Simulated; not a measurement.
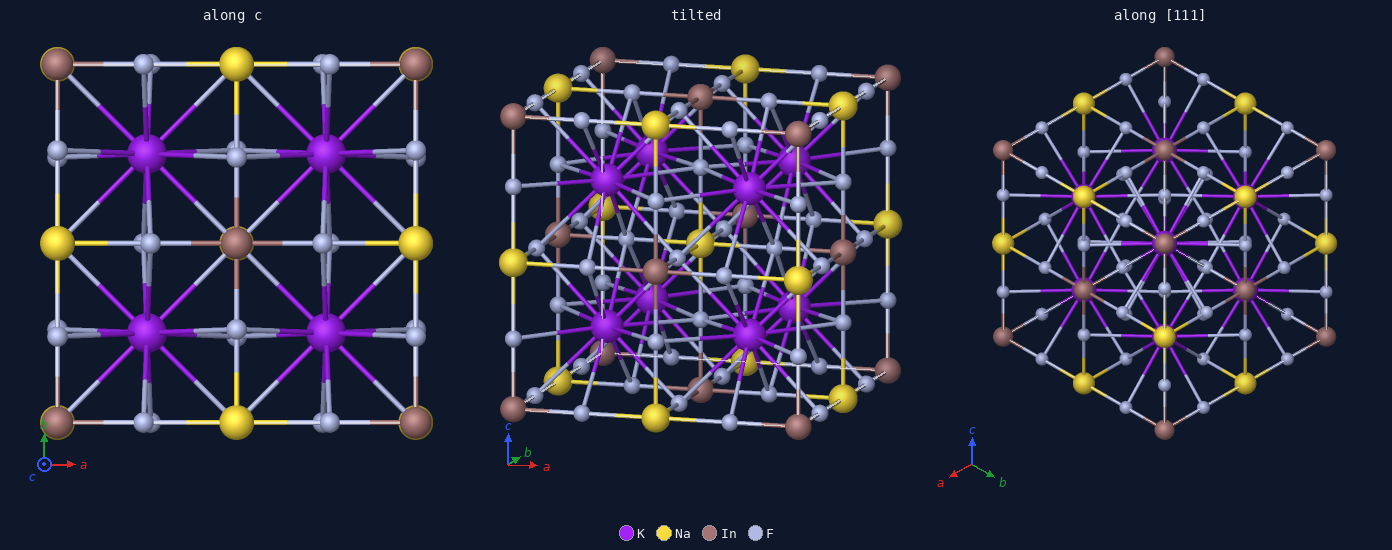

Ball-and-stick drawing of the structure, looking along the c axis, slightly off an axis and along [111]. Thin lines show the conventional unit cell, with boundary atoms drawn in all their periodic places.

The lattice constants are a = 8.73 Å, b = 8.73 Å, c = 8.73 Å, α = 90.00°, β = 90.00°, γ = 90.00°.

The composition is K2NaInF6.

Q: Which Bravais lattice does it have?

A: Face-centred cubic.

Q: What is F bonded to?

A: Four K, one Na and one In in a distorted octahedral arrangement (about 3.1 Å to K, 2.3 Å to Na, 2.1 Å to In).

Q: How far does the bonding extend?

A: With all bonds counted the structure is a three-dimensional framework. Leaving out the bonds to K and Na, what remains is separate InF6 groups.

The structure comes from a structure listed in the Materials Project. The picture shows the end point of a geometry optimisation with DFT PBE, scalar-relativistic, plane waves, PAW.

Run time: the PBE cell relaxation behind this (10 atoms in its input) needed 20 s on 2 threads of Arm Neoverse V1, with a peak memory of 0.53 GiB. The host was shared with other jobs. The program was a development build.
